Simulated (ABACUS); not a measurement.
**AlN: 7 runs along one coordinate**

System: AlN (P6₃/mmc, 4 atoms in the cell).
Method: Kohn-Sham DFT of a periodic cell, PBE, PseudoDojo NC SR 0.4.1 PBE standard, no spin polarisation (ABACUS 3.10.1).

The 7 runs differ only in the geometry, by an even scaling of the cell at fixed fractional positions. The structure derives from a Materials Project entry.

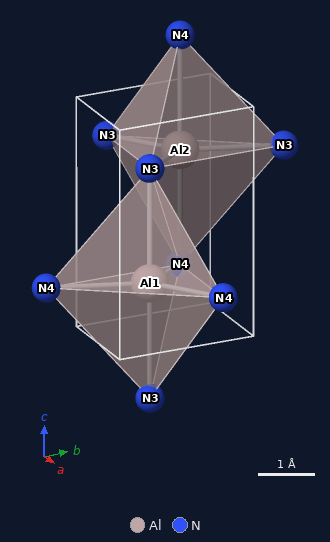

Figure 1. The structure of run 4 (polyhedral view of the cell of the calculation, seen slightly off an axis; polyhedra are completed across the faces of the cell; atoms are numbered from 1 in the order of the input).

### Input of run 4
```
INPUT_PARAMETERS
suffix              AlN
calculation         scf
basis_type          pw
pseudo_dir          ./
symmetry            1
dft_functional      pbe
ecutwfc             84
pseudo_rcut         10
nspin               1
nbands              12
ks_solver           dav
smearing_method     fd
smearing_sigma      0.00367493
scf_thr             1e-08
scf_nmax            100
mixing_type         broyden
mixing_beta         0.7
cal_force           1
cal_stress          1
kpar                4
```

### File STRU of run 4
```
ATOMIC_SPECIES
Al 26.9815 Al.upf
N 14.0070 N.upf

LATTICE_CONSTANT
1.8897261246

LATTICE_VECTORS
3.3121157418 0.0000000000 0.0000000000
-1.6560578709 2.8683763727 0.0000000000
0.0000000000 0.0000000000 4.1875630000

ATOMIC_POSITIONS
Direct

Al
0.0
2
0.6666666667 0.3333333333 0.2500000000 1 1 1
0.3333333333 0.6666666667 0.7500000000 1 1 1

N
0.0
2
0.6666666667 0.3333333333 0.7500000000 1 1 1
0.3333333333 0.6666666667 0.2500000000 1 1 1
```

### File KPT of run 4
```
K_POINTS
0
Gamma
9 9 7 0 0 0
```

Command:
```bash
OMP_NUM_THREADS=1 mpirun -np 4 abacus > log
```

Lattice vectors (Å) and fractional positions of run 4:
```
   3.312116    0.000000    0.000000
  -1.656058    2.868376    0.000000
   0.000000    0.000000    4.187563
Al  0.666667  0.333333  0.250000
Al  0.333333  0.666667  0.750000
N   0.666667  0.333333  0.750000
N   0.333333  0.666667  0.250000
```

Run 2 differs from it as follows:
```diff
-3.3121157418 0.0000000000 0.0000000000
--1.6560578709 2.8683763727 0.0000000000
-0.0000000000 0.0000000000 4.1875630000
+3.2673519336 0.0000000000 0.0000000000
+-1.6336759668 2.8296097776 0.0000000000
+0.0000000000 0.0000000000 4.1309673730
```

### Results, with one run withheld

| run | volume per atom (Å³) | free energy per atom, from the lowest run given (meV) | pressure (GPa) | gap on the mesh (eV) |
| --- | --- | --- | --- | --- |
| 1 | 9.349 | 25.08 | 14.30 | 3.74 |
| 2 | 9.548 | ? | ? | ? |
| 3 | 9.747 | 2.49 | 4.21 | 3.43 |
| 4 | 9.946 | 0.00 | −0.14 | 3.28 |
| 5 | 10.145 | 2.64 | −4.07 | 3.13 |
| 6 | 10.344 | 9.94 | −7.64 | 2.98 |
| 7 | 10.543 | 21.44 | −10.86 | 2.84 |

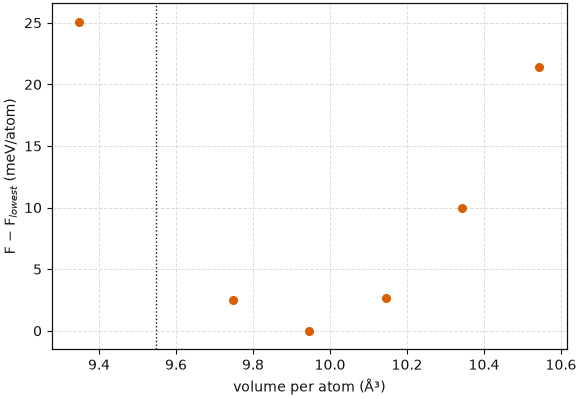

Figure 2. Free energy per atom of the runs given; the dotted line marks run 2.

What should run 2 give?

A cubic polynomial in V^(−2/3) (the Birch–Murnaghan form), fitted to the 6 runs given, misses them by under 0.01 meV per atom. With x = V^(−2/3) − 0.21545 Å⁻², it reads F = 0.22716 − 533.13 x + 3.087e+05 x² − 26759 x³ (meV per atom). At run 2 it gives 10.65 meV per atom, and the run itself gives 10.65. The slope of the fit gives a pressure −dF/dV of 9.01 GPa there, and the run prints 9.00 GPa. The fit has its minimum at 9.940 Å³ per atom, where V d²F/dV² gives 207 GPa. Cell shape and fractional positions are held, so this is the stiffness under even scaling; the relaxed bulk modulus wasn't computed. The gap on the mesh goes, without turning, from 3.74 eV in run 1 to 2.84 eV in run 7; run 2 has 3.59 eV. These are gaps of this functional on this mesh, which can miss the band edges; they aren't the measured gap.

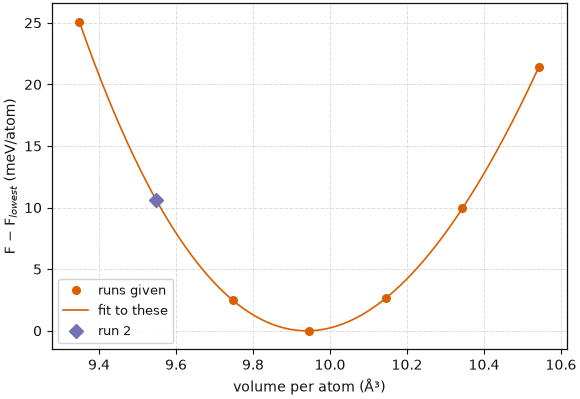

Figure 3. The fit and the withheld run.

### Some lines of the output (run 2)
```
[...]
 E_Fermi        0.8980017645         12.2179408109
 E_Fermi        0.7932272807         10.7924108271
 E_Fermi        0.8846701464         12.0365548409
 E_Fermi        0.8849296528         12.0400856074
 E_Fermi        0.8473320640         11.5285441689
 E_Fermi        0.8469926294         11.5239259241
 E_Fermi        0.8437919350         11.4803782423
 E_Fermi        0.8438241010         11.4808158839
 E_KS(sigma->0) -51.1422797613       -695.8264134642
 E_Fermi        0.8438355288         11.4809713666
 final etot is -695.82641346 eV
 EFERMI = 11.480971367 eV
 TOTAL-PRESSURE: 90.028857 KBAR
 !FINAL_ETOT_IS -695.8264134641628971 eV
```

Timing: 7 timed runs behind this (PBE equation of state; inputs of 4 atoms) needed 9.6 to 17 s of wall time each (median 16 s), on 4 MPI ranks of AMD EPYC 7R13 (Zen 3). The hosts were shared with other jobs.
